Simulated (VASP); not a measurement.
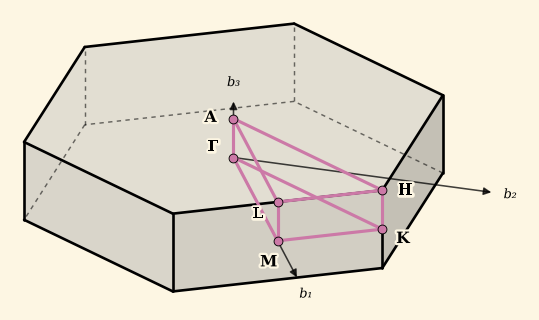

For SrMg2, a cell listed in the Materials Project, as set up for an electronic-structure calculation: the first Brillouin zone and its special points. Geometry calculated from the standardised cell; symmetry tolerance 0.002 Å.

Space group P-6m2 (No. 187); a = 4.052 Å, b = 4.052 Å, c = 14.958 Å, α = 90.00°, β = 90.00°, γ = 120.00°.

Labels and path follow the convention of Hinuma et al. (2017), as computed by seekpath; the arrows show the directions of the reciprocal primitive vectors b₁, b₂, b₃, in which coordinates are given; lengths include the factor 2π.

> List the special points with their coordinates and distances from Γ.

| point | k₁ | k₂ | k₃ | length of k (1/Å) |
| --- | --- | --- | --- | --- |
| Γ | 0 | 0 | 0 | 0.000 |
| A | 0 | 0 | 1/2 | 0.210 |
| K | 1/3 | 1/3 | 0 | 1.034 |
| H | 1/3 | 1/3 | 1/2 | 1.055 |
| M | 1/2 | 0 | 0 | 0.895 |
| L | 1/2 | 0 | 1/2 | 0.920 |

> What is the zone's volume?

(2π)³ over the primitive cell's volume of 212.70 Å³: 1.17 Å⁻³.

Time and hardware: the PBE single point behind this (6 atoms in its input) took 87 s on one MPI rank of Intel Xeon Platinum 8488C (Sapphire Rapids). The command was `mpirun -np 1 vasp_std > vasp.out`. The host was shared with other jobs, which can slow a run.
